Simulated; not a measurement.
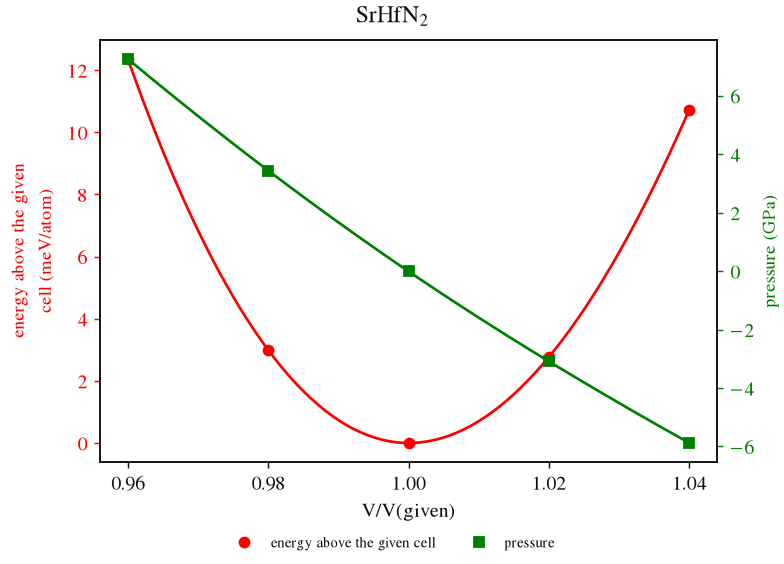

Plotted: energy above the given cell and pressure against V/V(given) for SrHfN₂, space group R-3m (No. 166).

Cell as given: a = 6.184 Å, b = 6.184 Å, c = 6.184 Å, α = 31.26°, β = 31.26°, γ = 31.26°; 4 atoms.

How it was computed, with an electronic-structure code: plane-wave density functional theory, PAW datasets, Gaussian smearing 0.05 eV: equation of state, the given zero-pressure cell scaled in volume with shape and atoms relaxed (as far as symmetry leaves them free). Level: PBE with D3(BJ), no spin polarisation. The state reached is without moments.

- exact exchange fraction: 0
- fraction rule: fixed
- exchange screening: 0 1/Å
- wave cutoff: 420 eV
- k mesh: 8×8×8

V(given) is 14.13 Å³/atom.

Tabulate the plotted points.

| V/V(given) | energy above the given cell (meV/atom) | pressure (GPa) |
| --- | --- | --- |
| 0.96 | 12.36 | 7.26 |
| 0.98 | 2.99 | 3.44 |
| 1.00 | 0.00 | −0.01 |
| 1.02 | 2.77 | −3.09 |
| 1.04 | 10.73 | −5.88 |

Note: a gap on the mesh alone may be smaller or close between its points; no spin-orbit coupling, which matters for these elements.

Cost: 5 of the runs behind this (inputs of 4 atoms) took 3.9 to 9.5 s of wall time each (median 9.2 s), on 4 threads of Arm Neoverse V1. Launch command: `dft run input.yaml --threads 4 --pin off --max-ram 8192MiB --backend cpu --events-out ev --progress --plain --runs-dir out`. The hosts were shared, and the program was a development build.
